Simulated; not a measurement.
# An interface of BaTiO3 on TiPbO3, part 3 of 4

This session takes TiPbO3 and sets out to strain BaTiO3 to the base's plane, then build the interface, and read its line-up and energy.

DFT PBEsol, scalar-relativistic, plane waves, PAW. Earlier steps stand in the parts before.

## 7. The interface cell

15 atoms of BaTiO3 (001) lie on 15 atoms of TiPbO3 (001), repeated as a superlattice. The planes that meet are Pb and O at one interface, O and Ba at the other. The film continues the base's lattice.

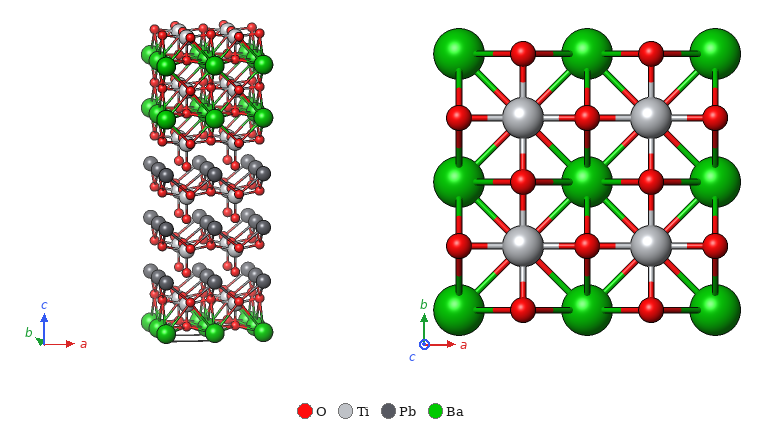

The stack as built, seen from the side (left, normal up) and from above (right); oxygen red, titanium light grey, lead dark grey, barium green. 2×2 surface cells are drawn, with atoms on the cell's edges repeated; the outline under the slab is one cell, and the vacuum is left out.

## 8. Relaxing the stack

input.yaml

```yaml
crystal:
  lattice:
    - [3.8625776034, 0.0, 0.0]
    - [0.0, 3.8625776034, 0.0]
    - [0.0, 0.0, 25.3538273487]
  atoms:
    - { symbol: O, position: [0.5, 0.5, 0.0197208884] }
    - { symbol: Ti, position: [0.5, 0.5, 0.0892414231] }
    - { symbol: O, position: [0.5, 0.0, 0.103916009] }
    - { symbol: O, position: [0.0, 0.5, 0.103916009] }
    - { symbol: Pb, position: [0.0, 0.0, 0.166349584] }
    - { symbol: O, position: [0.5, 0.5, 0.1872838042] }
    - { symbol: Ti, position: [0.5, 0.5, 0.2568043389] }
    - { symbol: O, position: [0.5, 0.0, 0.2714789248] }
    - { symbol: O, position: [0.0, 0.5, 0.2714789248] }
    - { symbol: Pb, position: [0.0, 0.0, 0.3339124997] }
    - { symbol: O, position: [0.5, 0.5, 0.3548467199] }
    - { symbol: Ti, position: [0.5, 0.5, 0.4243672546] }
    - { symbol: O, position: [0.5, 0.0, 0.4390418405] }
    - { symbol: O, position: [0.0, 0.5, 0.4390418405] }
    - { symbol: Pb, position: [0.0, 0.0, 0.5014754155] }
    - { symbol: O, position: [0.5, 0.5, 0.5181251052] }
    - { symbol: Ti, position: [0.5, 0.5, 0.5897622629] }
    - { symbol: O, position: [0.5, 0.0, 0.5982439561] }
    - { symbol: O, position: [0.0, 0.5, 0.5982439561] }
    - { symbol: Ba, position: [0.0, 0.0, 0.6755855804] }
    - { symbol: O, position: [0.5, 0.5, 0.6838955228] }
    - { symbol: Ti, position: [0.5, 0.5, 0.7555326805] }
    - { symbol: O, position: [0.5, 0.0, 0.7640143737] }
    - { symbol: O, position: [0.0, 0.5, 0.7640143737] }
    - { symbol: Ba, position: [0.0, 0.0, 0.841355998] }
    - { symbol: O, position: [0.5, 0.5, 0.8496659404] }
    - { symbol: Ti, position: [0.5, 0.5, 0.9213030981] }
    - { symbol: O, position: [0.5, 0.0, 0.9297847912] }
    - { symbol: O, position: [0.0, 0.5, 0.9297847912] }
    - { symbol: Ba, position: [0.0, 0.0, 1.0071264156] }
basis:
  ecutwfc: 420
kpoints:
  mp_grid: { grid: [7, 7, 1] }
hamiltonian:
  xc: pbesol
scf:
  occupations: { method: gaussian, width: 0.02 }
output:
  forces: true
  stress: true
  eigenvalues: true
  populations: true
  write_density: true
  write_potential: true
  elf: true
  volumetric_format: npy
relax:
  adjacent_minimum: "off"
  f_tol: 0.02
  max_steps: 70
  cell: { fix: [a, b, gamma], stress_tol: 0.15 }
```

Run with:

```bash
> dft run input.yaml --threads 4 --pin off --max-ram 10240MiB --backend cpu --events-out ev --progress --plain --runs-dir out
```

Output:

```text
Warning: RAYON_NUM_THREADS=4 ignored (pool sized by the plan → 4); use --threads N
Engine: dft, x86_64-unknown-linux-gnu
Pseudopotentials: kind: paw
Pseudopotential: O, paw, valence charge 6, recommended cutoff 420 eV (normal), O.paw
Pseudopotential: Ti, paw, valence charge 12, recommended cutoff 420 eV (normal), Ti.paw
Pseudopotential: Pb, paw, valence charge 14, recommended cutoff 420 eV (normal), Pb.paw
Pseudopotential: Ba, paw, valence charge 10, recommended cutoff 420 eV (normal), Ba.paw
Functional definition: PBEsol
  exchange = pbesol_x
  correlation = pbesol_c
Crystal: 30 atoms, lattice volume = 378.267 Å³
Basis set: ecut = 420 eV, 7453 PW (Γ), exchange–correlation on 54×54×360 points (8 copies of the dense FFT grid, shifted against one another)
Bands: 156, of which v1, the nominal top of the filled ones, is band 126 counted from 1 (125 counted from 0)
Symmetry: 8 space group operations
Space group: P4mm (ITA 99), of the structure as read, at distance tolerance 7.2e-5 Å
k-points: 10 of 49
Non-local potential: O, projectors of the file, l = 0: 2, l = 1: 2, l = 2: 1
Non-local potential: Ti, projectors of the file, l = 0: 3, l = 1: 2, l = 2: 3, l = 3: 1
Non-local potential: Pb, projectors of the file, l = 0: 2, l = 1: 2, l = 2: 2, l = 3: 2
Non-local potential: Ba, projectors of the file, l = 0: 3, l = 1: 2, l = 2: 2, l = 3: 2
PAW form: soft (Blöchl's): semilocal exchange-correlation on the pseudo side does not see the compensation charge
PAW frozen core: O, regenerated for the run's functional, and the local potential with it (the file was generated under x = pbe(κ = 0.804, μ = 0.2195149727645171), c = pbe(β = 0.06672455060314922))
PAW frozen core: Ti, regenerated for the run's functional, and the local potential with it (the file was generated under x = pbe(κ = 0.804, μ = 0.2195149727645171), c = pbe(β = 0.06672455060314922))
PAW frozen core: Pb, regenerated for the run's functional, and the local potential with it (the file was generated under x = pbe(κ = 0.804, μ = 0.2195149727645171), c = pbe(β = 0.06672455060314922))
PAW frozen core: Ba, regenerated for the run's functional, and the local potential with it (the file was generated under x = pbe(κ = 0.804, μ = 0.2195149727645171), c = pbe(β = 0.06672455060314922))
PAW one-centre angular grid: O, 110 points (default); XC on 64 Gauss nodes
PAW one-centre angular grid: Ti, 590 points (default); XC on 64 Gauss nodes
PAW one-centre angular grid: Pb, 590 points (default); XC on 64 Gauss nodes
PAW one-centre angular grid: Ba, 194 points (default); XC on 64 Gauss nodes
Initial density: superposition of atomic densities (neutral atoms: chi_scale 0, normalization atom), corrected by the library's trained network
Initial wavefunctions: pseudopotential atomic-orbital guess
Functional: x = pbesol(κ = 0.804, μ = 0.12345679012345678), c = pbesol(β = 0.046)
SCF iter   1: F=—  HF=-77828.281589 eV  |F-HF|=—  |Δ(HF+E_count)|=         —  Δρ=1.69e-2  dr2=2.20e0  ethr=1.77e-3  ⟨swp⟩=6.1  Hψ=6720  notcnv=0  defer=54
preconditioner: auto → Resta (q_TF=auto, 2.550 Å⁻¹)  ε∞=5.9  [insulator: Δε(μ)=0.179 eV  Ē_g=12.225 eV  σ=0.020 eV  W_gap=0.75  n_scr=116 (ndim 8)  ℏωp=27.1 eV  f_vac=0.000  D(μ)=3.70/eV (n_scr^D=10)  ε∞_Penn≈5.9]
SCF iter   2: F=—  HF=-77828.031274 eV  |F-HF|=—  |Δ(HF+E_count)|=   2.50e-1  Δρ=9.44e-3  dr2=8.77e-1  ethr=8.73e-4  ⟨swp⟩=2.0  Hψ=1926  notcnv=0  defer=238
SCF iter   3: F=—  HF=-77828.027299 eV  |F-HF|=—  |Δ(HF+E_count)|=   3.97e-3  Δρ=5.22e-3  dr2=1.05e0  ethr=3.48e-4  ⟨swp⟩=2.0  Hψ=1547  notcnv=0  defer=238
SCF iter   4: F=—  HF=-77827.985689 eV  |F-HF|=—  |Δ(HF+E_count)|=   4.16e-2  Δρ=2.16e-3  dr2=4.15e-2  ethr=3.48e-4  ⟨swp⟩=1.2  Hψ=1803  notcnv=0  defer=235
SCF iter   5: F=—  HF=-77827.989087 eV  |F-HF|=—  |Δ(HF+E_count)|=   3.40e-3  Δρ=3.97e-3  dr2=3.50e-1  ethr=1.64e-5  ⟨swp⟩=2.2  Hψ=2181  notcnv=0  defer=239
SCF iter   6: F=—  HF=-77827.983480 eV  |F-HF|=—  |Δ(HF+E_count)|=   5.61e-3  Δρ=2.35e-3  dr2=8.65e-2  ethr=1.64e-5  ⟨swp⟩=2.2  Hψ=1624  notcnv=0  defer=239
SCF iter   7: F=—  HF=-77827.982545 eV  |F-HF|=—  |Δ(HF+E_count)|=   9.35e-4  Δρ=2.76e-3  dr2=2.34e-1  ethr=1.64e-5  ⟨swp⟩=2.1  Hψ=1503  notcnv=0  defer=239  recentre
SCF iter   8: F=—  HF=-77827.982099 eV  |F-HF|=—  |Δ(HF+E_count)|=   4.46e-4  Δρ=1.37e-3  dr2=5.33e-2  ethr=1.64e-5  ⟨swp⟩=1.9  Hψ=2083  notcnv=0  defer=228
SCF iter   9: F=—  HF=-77827.981385 eV  |F-HF|=—  |Δ(HF+E_count)|=   7.14e-4  Δρ=6.45e-4  dr2=1.33e-2  ethr=1.64e-5  ⟨swp⟩=1.2  Hψ=1333  notcnv=0  defer=228
SCF iter  10: F=—  HF=-77827.981367 eV  |F-HF|=—  |Δ(HF+E_count)|=   1.83e-5  Δρ=7.61e-4  dr2=1.75e-2  ethr=5.28e-6  ⟨swp⟩=1.6  Hψ=1344  notcnv=0  defer=228
SCF iter  11: F=—  HF=-77827.981278 eV  |F-HF|=—  |Δ(HF+E_count)|=   8.90e-5  Δρ=2.02e-4  dr2=1.23e-3  ethr=5.28e-6  ⟨swp⟩=1.3  Hψ=1332  notcnv=0  defer=228
SCF iter  12: F=—  HF=-77827.981273 eV  |F-HF|=—  |Δ(HF+E_count)|=   5.24e-6  Δρ=1.71e-5  dr2=3.33e-6  ethr=4.87e-7  ⟨swp⟩=1.5  Hψ=1341  notcnv=0  defer=228
SCF iter  13: F=—  HF=-77827.980441 eV  |F-HF|=—  |Δ(HF+E_count)|=   8.32e-4  Δρ=2.41e-5  dr2=1.63e-5  ethr=1.32e-9  ⟨swp⟩=2.9  Hψ=2736  notcnv=0  defer=228
SCF iter  14: F=—  HF=-77827.980441 eV  |F-HF|=—  |Δ(HF+E_count)|=   8.66e-8  Δρ=4.05e-6  dr2=2.12e-7  ethr=1.32e-9  ⟨swp⟩=1.0  Hψ=1329  notcnv=0  defer=228
SCF iter  15: F=-77827.980441 eV  HF=-77827.980441 eV  |F-HF|=7.78e-8  |Δ(HF+E_count)|=   5.60e-9  Δρ=1.63e-6  dr2=7.91e-8  ethr=3.97e-11  ⟨swp⟩=17.0  Hψ=13667  notcnv=0
SCF 1 converged in 15 iterations: F = -77827.980441 eV  dr2 = 7.91e-8
relax step   1: F+E_penalty+E_count = -77827.98044069 eV  Δ(F+E_penalty+E_count) = +0.000e0 eV  max|allowed force component| = 2.031e0 eV/Å  Δτ_max = 0.0000 Å  P = +2.500 GPa  Ω = 378.267 Å³  fix = [a, b, gamma]  reactions: a +3.455, b +3.455 GPa  (15 SCF iters, dr2 threshold 1.00e-7 eV, accepted)
[... from here on, the SCF cycles and remarks between the steps are left out, and one step in 2 is shown ...]
relax step   2: F+E_penalty+E_count = -77828.49250150 eV  Δ(F+E_penalty+E_count) = -5.121e-1 eV  max|allowed force component| = 1.229e0 eV/Å  Δτ_max = 0.1949 Å  P = +2.755 GPa  Ω = 376.714 Å³  energy of the carried Pulay correction = +5.884e-3 eV  fix = [a, b, gamma]  reactions: a +3.620, b +3.620 GPa  (7 SCF iters, dr2 threshold 3.00e-6 eV, accepted)
relax step   4: F+E_penalty+E_count = -77828.82482105 eV  Δ(F+E_penalty+E_count) = -6.765e-2 eV  max|allowed force component| = 3.076e-1 eV/Å  Δτ_max = 0.0703 Å  P = +2.780 GPa  Ω = 374.069 Å³  energy of the carried Pulay correction = +1.596e-2 eV  fix = [a, b, gamma]  reactions: a +3.848, b +3.848 GPa  (6 SCF iters, dr2 threshold 3.00e-6 eV, accepted)
relax step   6: F+E_penalty+E_count = -77828.85212285 eV  Δ(F+E_penalty+E_count) = -6.102e-3 eV  max|allowed force component| = 8.927e-2 eV/Å  Δτ_max = 0.0187 Å  P = +2.466 GPa  Ω = 375.383 Å³  energy of the carried Pulay correction = +1.095e-2 eV  fix = [a, b, gamma]  reactions: a +3.662, b +3.662 GPa  (6 SCF iters, dr2 threshold 3.00e-6 eV, accepted)
relax step   8: F+E_penalty+E_count = -77828.85803852 eV  Δ(F+E_penalty+E_count) = -2.181e-3 eV  max|allowed force component| = 5.650e-2 eV/Å  Δτ_max = 0.0100 Å  P = +2.584 GPa  Ω = 374.485 Å³  energy of the carried Pulay correction = +1.437e-2 eV  fix = [a, b, gamma]  reactions: a +3.826, b +3.826 GPa  (6 SCF iters, dr2 threshold 3.20e-7 eV, accepted)
relax step  10: F+E_penalty+E_count = -77828.85992434 eV  Δ(F+E_penalty+E_count) = -3.820e-4 eV  max|allowed force component| = 9.982e-3 eV/Å  Δτ_max = 0.0025 Å  P = +2.615 GPa  Ω = 374.108 Å³  energy of the carried Pulay correction = +1.581e-2 eV  fix = [a, b, gamma]  reactions: a +3.924, b +3.924 GPa  (6 SCF iters, dr2 threshold 4.82e-8 eV, accepted)
relax step  11: F+E_penalty+E_count = -77828.84625642 eV  Δ(F+E_penalty+E_count) = +1.367e-2 eV  max|allowed force component| = 1.002e-2 eV/Å  Δτ_max = 0.0000 Å  P = +2.547 GPa  Ω = 374.108 Å³  fix = [a, b, gamma]  reactions: a +3.883, b +3.883 GPa  stress off target by 1.24e-1 GPa on what of the cell is left free  SCF on the basis re-selected at this cell (its energy is not comparable with the rows above)  (6 SCF iters)
[... 1 line left out ...]
SCF converged after 6 iterations
Free energy (F): -77828.846256 eV
Harris-Foulkes:  -77828.846256 eV  (|F-HF|=1.46e-11)
Internal energy: -77828.846256 eV  (E = F + TS)
E sigma→0 (E₀):  -77828.846256 eV
Fermi energy:    11.512429 eV
--- Per-component energies (eV) ---
  E_band       = -884.177439
  E_kinetic    = 6169.403615
  E_local      = -16460.569989  (includes V_loc(G=0)·N_el)
  E_nonlocal   = 2127.083010
  E_hartree    = 6633.870574
  E_xc         = -3073.781433
  E_vxc        = -3248.761087  (∫ρ·V_xc dr)
  E_paw        = -55038.902664  (= ΣΔE_a)
  E_vpaw       = -2739.119032  (= ΣTr[D̂ρ^β])
  E_aug_tail   = 0.044977  (compensation charges beyond the density's cutoff)
  E_ewald      = -18188.106483
  E_core_change = 2.112137  (= ΣΔE_core)
  E_smearing   = -0.000000  (= −TS)
  E_closure    = 0.000000  (closes the sum)
  Σ components = -77828.846256   (vs F -77828.846256, Δ=0.00e0)
--- Forces (eV/Å), atoms counted from 1 ---
  atom   1  O      0.00000000     0.00000000    -0.00237474
  atom   2  Ti     0.00000000     0.00000000    -0.00039881
  atom   3  O     -0.00000000     0.00000000    -0.00018154
  atom   4  O      0.00000000     0.00000000    -0.00018154
  atom   5  Pb    -0.00000000     0.00000000     0.00021308
  atom   6  O     -0.00000000     0.00000000     0.00843793
  atom   7  Ti     0.00000000     0.00000000    -0.00862389
  atom   8  O      0.00000000     0.00000000     0.00224026
  atom   9  O     -0.00000000     0.00000000     0.00224026
  atom  10  Pb    -0.00000000     0.00000000     0.00163295
  atom  11  O      0.00000000     0.00000000    -0.00435470
  atom  12  Ti    -0.00000000     0.00000000     0.00321329
  atom  13  O      0.00000000     0.00000000     0.00192549
  atom  14  O     -0.00000000     0.00000000     0.00192549
  atom  15  Pb     0.00000000     0.00000000    -0.00036699
  atom  16  O      0.00000000     0.00000000    -0.00747979
  atom  17  Ti    -0.00000000     0.00000000     0.00760793
  atom  18  O      0.00000000     0.00000000    -0.00130733
  atom  19  O     -0.00000000     0.00000000    -0.00130733
  atom  20  Ba     0.00000000     0.00000000    -0.00028018
  atom  21  O      0.00000000     0.00000000    -0.00624663
  atom  22  Ti    -0.00000000     0.00000000     0.00746429
  atom  23  O      0.00000000     0.00000000     0.00037538
  atom  24  O     -0.00000000     0.00000000     0.00037538
  atom  25  Ba     0.00000000     0.00000000    -0.01002197
  atom  26  O     -0.00000000     0.00000000     0.00362749
  atom  27  Ti    -0.00000000     0.00000000     0.00432961
  atom  28  O      0.00000000     0.00000000    -0.00085696
  atom  29  O     -0.00000000     0.00000000    -0.00085696
  atom  30  Ba     0.00000000     0.00000000    -0.00077138
  max |Σ_I F_I| component: 1.92e-6 eV/Å
--- Stress (GPa, compression-positive) ---
        3.882509       0.000000      -0.000000
        0.000000       3.882509       0.000000
       -0.000000       0.000000      -0.123574
  P = ⅓ Tr σ = 2.5471 GPa (25.471 kbar)
--- Band table (eV; the first three rows and the last of 10) ---
[... 4 lines left out ...]
--- Relaxed structure (10 steps of the walk, 10 accepted, 1 SCFs on fresh bases) ---
  F+E_penalty+E_count = -77828.84625642 eV   max|allowed force component| = 1.002e-2 eV/Å   (the final SCF, on the basis selected at the relaxed cell)
  cell:  # Å, volume = 374.1080 Å³
    - [3.8625776034, 0.0, -6.544545791554514e-33]
    - [0.0, 3.8625776034, 0.0]
    - [-4.295817485418973e-32, 0.0, 25.075091215721407]
  atoms:
    - { symbol: O, position: [0.5, 0.5, 0.024824981277660557] }
    - { symbol: Ti, position: [0.5, 0.5, 0.0968554603245832] }
    - { symbol: O, position: [0.5, 0.0, 0.10572836984022273] }
    - { symbol: O, position: [-6.304333332464673e-34, 0.5, 0.10572836984022273] }
    - { symbol: Pb, position: [4.914450650171418e-34, 0.0, 0.17526050195490434] }
    - { symbol: O, position: [0.5, 0.5, 0.18684056119985112] }
    - { symbol: Ti, position: [0.5, 0.5, 0.25968295432185706] }
    - { symbol: O, position: [0.5, 0.0, 0.26918567502584256] }
    - { symbol: O, position: [-4.309882846662701e-34, 0.5, 0.26918567502584256] }
    - { symbol: Pb, position: [3.0446533197320704e-34, 0.0, 0.3377881061627091] }
    - { symbol: O, position: [0.5, 0.5, 0.3491211343540012] }
    - { symbol: Ti, position: [0.5, 0.5, 0.4218843282623477] }
    - { symbol: O, position: [0.5, 0.0, 0.43168230456504925] }
    - { symbol: O, position: [-8.174130662904024e-34, 0.5, 0.43168230456504925] }
    - { symbol: Pb, position: [9.495454109747813e-34, 0.0, 0.5008485524276126] }
    - { symbol: O, position: [0.5, 0.5, 0.5113578429028438] }
    - { symbol: Ti, position: [0.5, 0.5, 0.5833367027464749] }
    - { symbol: O, position: [0.5, 0.0, 0.5947936337773752] }
    - { symbol: O, position: [-1.5051868510036909e-34, 0.5, 0.5947936337773752] }
    - { symbol: Ba, position: [1.0648495796852071e-33, 0.0, 0.6706691451143585] }
    - { symbol: O, position: [0.5, 0.5, 0.6825585266766624] }
    - { symbol: Ti, position: [0.5, 0.5, 0.7539079616915906] }
    - { symbol: O, position: [0.5, 0.0, 0.7646691254973056] }
    - { symbol: O, position: [-5.120128356519778e-34, 0.5, 0.7646691254973056] }
    - { symbol: Ba, position: [1.3328538637148463e-33, 0.0, 0.8413178987877781] }
    - { symbol: O, position: [0.5, 0.5, 0.8534687492287298] }
    - { symbol: Ti, position: [0.5, 0.5, 0.9248250079883674] }
    - { symbol: O, position: [0.5, 0.0, 0.9354446704470142] }
    - { symbol: O, position: [-5.93037386637682e-34, 0.5, 0.9354446704470142] }
    - { symbol: Ba, position: [8.030779534236972e-34, 0.0, 1.011758349072049] }
--- Löwdin populations: 30 sites ---
  site symbol       q [e]
     0      O      6.8578
     1     Ti     10.8006
     2      O      6.7349
     3      O      6.7349
     4     Pb     13.0649
     5      O      6.6728
     6     Ti     10.7381
     7      O      6.6847
     8      O      6.6847
     9     Pb     13.0580
    10      O      6.6673
    11     Ti     10.7390
    12      O      6.6854
    13      O      6.6854
    14     Pb     13.0612
    15      O      6.6540
    16     Ti     10.7919
    17      O      6.7953
    18      O      6.7953
    19     Ba      8.2258
    20      O      6.8389
    21     Ti     10.8532
    22      O      6.8491
    23      O      6.8491
    24     Ba      8.2287
    25      O      6.8440
    26     Ti     10.8529
    27      O      6.8498
    28      O      6.8498
    29     Ba      8.2252
  spilling = 0.006457 (of n_electrons = 252.000000)
```

Wall time 4.4 min (4 threads of Intel Xeon Platinum 8259CL at 2.50GHz (Skylake/Cascade Lake), shared host); peak memory 1.8 GiB.

The steps of the relaxation:

| step | E - E(step 1) (eV/cell) | largest force component (eV/Å) | pressure (GPa) | volume (Å³) |
| --- | --- | --- | --- | --- |
| 1 | 0.0000 | 2.0307 | 2.50 | 378.27 |
| 2 | -0.5121 | 1.2285 | 2.76 | 376.71 |
| 3 | -0.7767 | 0.8449 | 2.26 | 376.35 |
| 4 | -0.8444 | 0.3076 | 2.78 | 374.07 |
| 5 | -0.8656 | 0.2404 | 2.47 | 375.54 |
| 6 | -0.8717 | 0.0893 | 2.47 | 375.38 |
| 7 | -0.8754 | 0.0716 | 2.55 | 374.85 |
| 8 | -0.8776 | 0.0565 | 2.58 | 374.48 |
| 9 | -0.8791 | 0.0278 | 2.61 | 374.19 |
| 10 | -0.8795 | 0.0100 | 2.62 | 374.11 |
| 11 | -0.8658 | 0.0100 | 2.55 | 374.11 |

Step 1 is the start. Step 11 repeats the geometry before it on a plane-wave basis chosen anew for that cell, so its energy need not be comparable with the rows above.

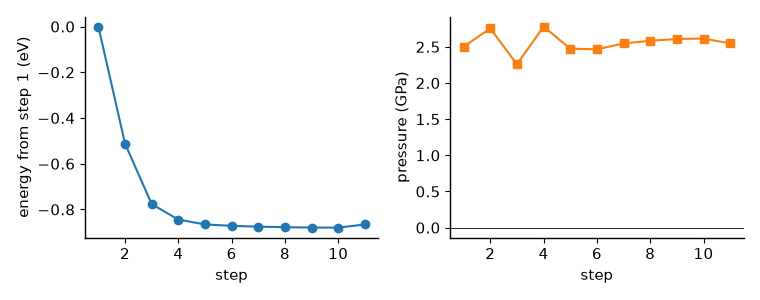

Energy and pressure along the relaxation.

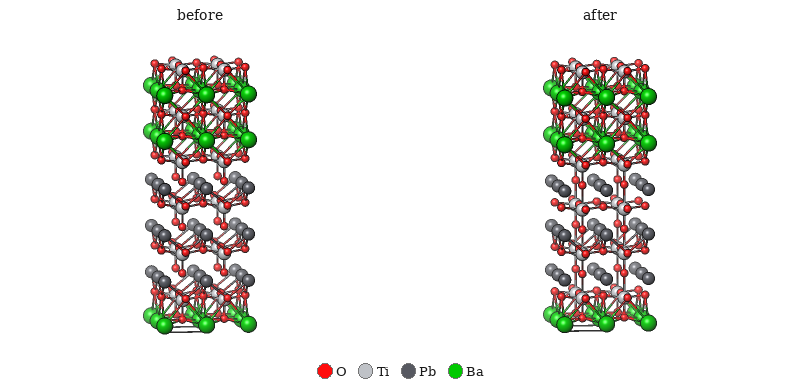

Before and after, at one scale.

|  | before | after | change |
| --- | --- | --- | --- |
| a (Å) | 3.863 | 3.863 | 0.0 % |
| b (Å) | 3.863 | 3.863 | 0.0 % |
| c (Å) | 25.354 | 25.075 | -1.1 % |
| volume (Å³/atom) | 12.61 | 12.47 | -1.1 % |
| shortest distance (Å) | 1.763 | 1.789 | +1.5 % |
| space group (0.01 Å) | P4mm | P4mm | same |

The run keeps the 8 symmetry operations of the start, so it could not have lowered the symmetry.

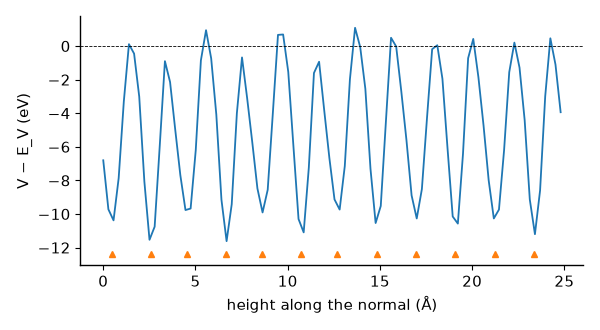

Plane-averaged electrostatic potential energy of an electron across the stack, counted from the valence-band top; triangles mark the atomic planes.

By site:

```
atom  Löwdin electrons
  O1              6.86
 Ti2             10.80
  O3              6.73
  O4              6.73
 Pb5             13.06
  O6              6.67
 Ti7             10.74
  O8              6.68
  O9              6.68
Pb10             13.06
 O11              6.67
Ti12             10.74
 O13              6.69
 O14              6.69
Pb15             13.06
 O16              6.65
Ti17             10.79
 O18              6.80
 O19              6.80
Ba20              8.23
 O21              6.84
Ti22             10.85
 O23              6.85
 O24              6.85
Ba25              8.23
 O26              6.84
Ti27             10.85
 O28              6.85
 O29              6.85
Ba30              8.23
```

The Löwdin counts miss 1.63 of the 252 electrons, which the atomic orbitals do not span, so they are no charges.

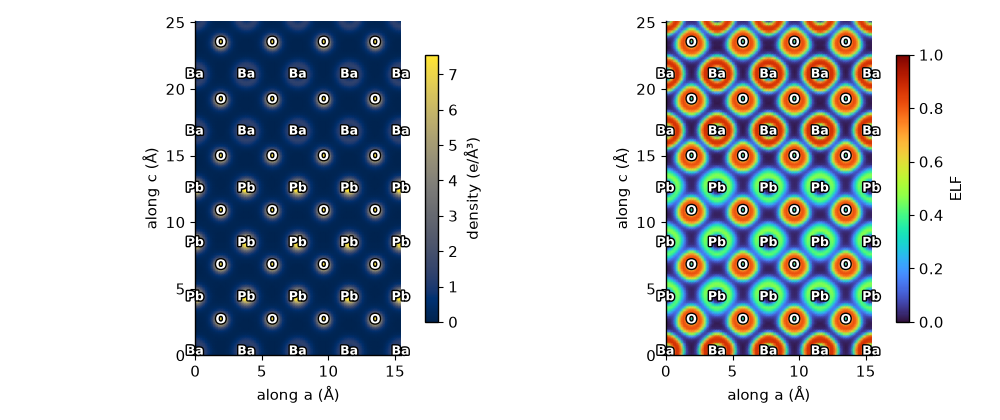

Density (left) and ELF (right) in a lattice plane of the grid's cell (edges 3.86 and 25.08 Å, at 0.000 of the third edge), which holds O and Pb and Ba. Only atoms in the plane are labelled; the density scale stops at 7.55 e/Å³. Both are smooth fields of the valence electrons: close to the nuclei they are not physical.

Maxima of ELF outside the ion cores: 0.85 in the shell around O, 0.6 Å from O; 0.84 beside O, off the lines to its neighbours, 0.6 Å from O.

[end of part 3 of 4]
